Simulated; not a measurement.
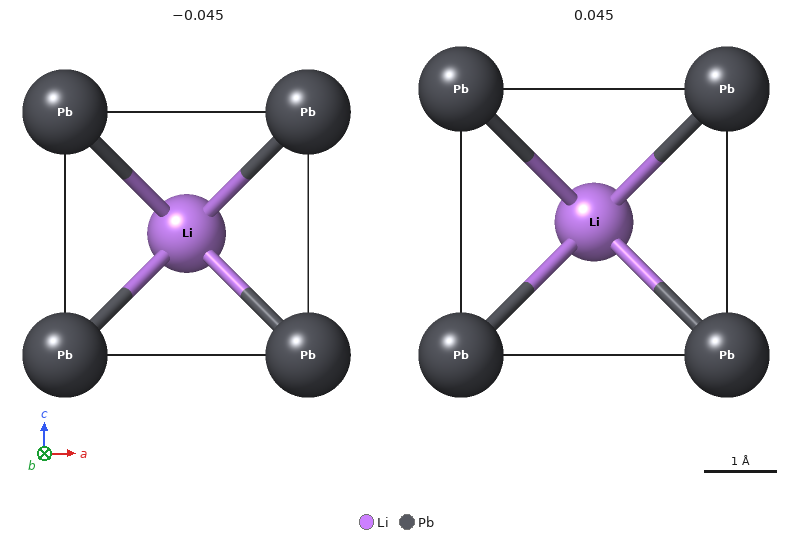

Crystalline LiPb (set up in Pm-3m), under equal strain along all axes (cell held, atoms fixed by symmetry), with energies (extrapolated to zero smearing) counted from the relaxed crystal, which is the row at zero. The picture shows the first and the last member. The picture is a ball-and-stick view of the cell of the calculation, seen along the b axis.

Computed with an electronic-structure code: DFT PBE, scalar-relativistic, plane waves, PAW. (plane-wave cutoff 420 eV; k-point mesh 12 × 12 × 12; occupations gaussian; smearing width 0.1 eV; no spin polarisation)

| strain | energy (meV/atom) | a (Å) |
| --- | --- | --- |
| −0.045 | 48.12 | 3.415 |
| −0.03 | ? | ? |
| −0.015 | 4.58 | 3.522 |
| 0.0 | 0.00 | 3.576 |
| 0.015 | 4.68 | 3.630 |
| 0.03 | 17.35 | 3.683 |
| 0.045 | 36.91 | 3.737 |

Question: Fill in the missing row.

Answer: A parabola through three neighbouring rows (−0.045, −0.015, 0.0) gives, with Lagrange weights, (0.3333)(48.12) + (1.0000)(4.58) + (−0.3333)(0.00) = 20.62 meV/atom. The calculation gives 20.00 meV/atom (a = 3.469 Å). The estimate is 0.62 meV/atom too high. From the first member to the last: Li–Pb 2.958 → 3.236 Å.

The whole series:

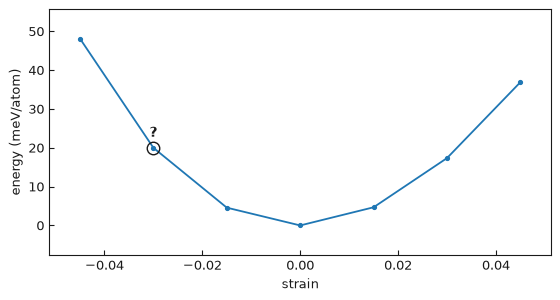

Timing: 7 of the runs behind this (PBE single point; inputs of 2 atoms) took 2.7 to 3.8 s of wall time each (median 3 s), on one thread (processor not recorded). The program was a development build.
